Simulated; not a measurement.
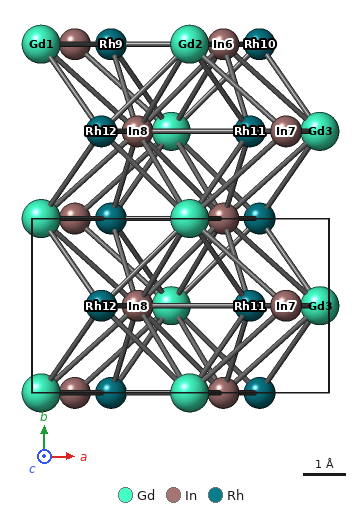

Starting structure of a crystal of GdInRh (set up in Pnma). Style: ball-and-stick. Shown: the cell of the calculation, repeated 1 × 2 × 1 with one cell outlined, along the c axis.

Level of theory: DFT PBEsol, scalar-relativistic, plane waves, PAW.

Input file:
```yaml
crystal:
  lattice:
    - [7.2181924314, 0.0, 0.0024673746]
    - [0.0, 4.2362776893, 0.0]
    - [-0.002825446, 0.0, 8.4143101628]
  atoms:
    - { symbol: Gd, position: [0.0309138821, 0.0, 0.6772740975], spin: 7.66 }
    - { symbol: Gd, position: [0.5309163943, 0.0, 0.8227308892], spin: 7.66 }
    - { symbol: Gd, position: [0.9690861616, 0.5, 0.3227258079], spin: 7.66 }
    - { symbol: Gd, position: [0.4690832154, 0.5, 0.177269242], spin: 7.66 }
    - { symbol: In, position: [0.1443628405, 0.0, 0.0623375466] }
    - { symbol: In, position: [0.6443603309, 0.0, 0.4376641542] }
    - { symbol: In, position: [0.855637087, 0.5, 0.9376626014] }
    - { symbol: In, position: [0.3556399452, 0.5, 0.562335458] }
    - { symbol: Rh, position: [0.266209036, 0.0, 0.3708516927] }
    - { symbol: Rh, position: [0.7662102916, 0.0, 0.1291499328] }
    - { symbol: Rh, position: [0.7337910634, 0.5, 0.6291483363] }
    - { symbol: Rh, position: [0.2337897519, 0.5, 0.8708502414] }
basis:
  ecutwfc: 420
kpoints:
  mp_grid: { grid: [4, 8, 4] }
hamiltonian:
  xc: pbesol
scf:
  occupations: { method: gaussian, width: 0.05 }
  lower_state_search: "off"
output:
  forces: true
  stress: true
  eigenvalues: true
  populations: true
  hubbard: { sites: [{ species: Gd, l: f }] }
magnetization:
  spin_polarized: true
relax:
  adjacent_minimum: "off"
  f_tol: 0.01
  max_steps: 50
  cell: { stress_tol: 0.1 }
```

Run as
```bash
dft run input.yaml --threads 8 --pin off --max-ram 14336MiB --backend cpu --events-out ev --progress --plain --runs-dir out
```

### Where does the relaxation end?

The largest moves relative to the cell, 0.14 Å, are those of Rh9, Rh10, Rh11 and Rh12. Rh12 goes along +a. Largest moves by element: Rh 0.14 Å, Gd 0.06 Å, In 0.03 Å. The volume changes by −2.9 %, with a 7.218 → 7.047 Å (−2.4 %), b 4.236 → 4.193 Å (−1.0 %), c 8.414 → 8.459 Å (+0.5 %). Among the contacts that change: Gd1–Rh9 3.087 → 2.984 Å, Gd1–Rh11 3.041 → 2.938 Å, In5–In7 3.151 → 3.060 Å, Gd1–In8 3.304 → 3.238 Å. The space group stays Pnma (No. 62). After 6 accepted moves (8 points after the start) the energy has fallen by 17.4 meV per atom. The largest force component goes from 0.44 to 0.0025 eV/Å. Pressure: −2.32 GPa at the start and −0.03 GPa at the end. The SCF was repeated twice at an unchanged geometry on a basis and grid sized afresh for the cell, which shifted the energy by 0.2 meV per atom at most. The run took 7.5 min on 8 threads of Arm Neoverse V1, on a shared host, peak memory 3.1 GiB.

After the run, drawn alike:

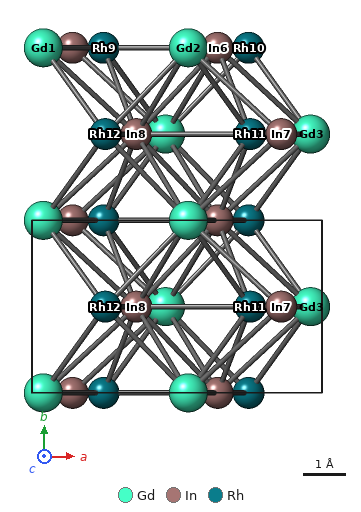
